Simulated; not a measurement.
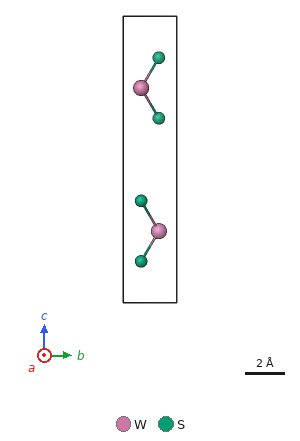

Lattice vibrations of a crystal of WS2, space group P6₃/mmc (No. 194), at the zone centre. The picture is a ball-and-stick view of the cell of the calculation, seen along the a axis.

The calculation used DFT PBE, scalar-relativistic, plane waves, PAW. Set-up: plane-wave cutoff 420 eV; k-point mesh 12 × 12 × 2; occupations fixed; no spin polarisation.

Frequencies are those without the non-analytic (LO–TO) term.

Question: Which optical modes does it have, at what frequencies, and is it stable there?

Answer: The calculation's cell holds 6 atoms, so there are 15 optical modes, in 6 levels when close ones are counted together. The lowest is so near zero that its sign isn't certain.

| level | symmetry | frequency (cm⁻¹) | activity |
| --- | --- | --- | --- |
| 1 | E₂g | 3 | Raman-active |
| 2 | B₁g | 7 | silent |
| 3 | 4-fold | 287 | not assigned |
| 4 | 4-fold | 344 | not assigned |
| 5 | two close modes | 407 | not assigned |
| 6 | two close modes | 426 | not assigned |

The modes drawn as arrows (one member of each degenerate set):

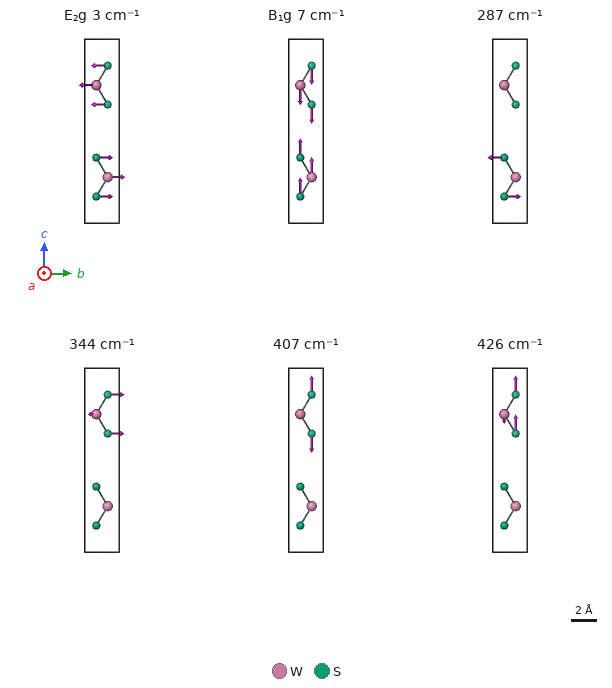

Limits of the set-up: without a dispersion correction the spacing of layers or molecules that only dispersion holds together is unreliable.

Time and hardware: a run of the PBE phonon calculation behind this took 20 min of wall time on 2 threads of Arm Neoverse V2, with a peak memory of 2.6 GiB. Command: `dft run input.yaml --threads 2 --pin off --max-ram 6144MiB --backend cpu --events-out ev --progress --plain --runs-dir out`. The host was shared, and the program was a development build.
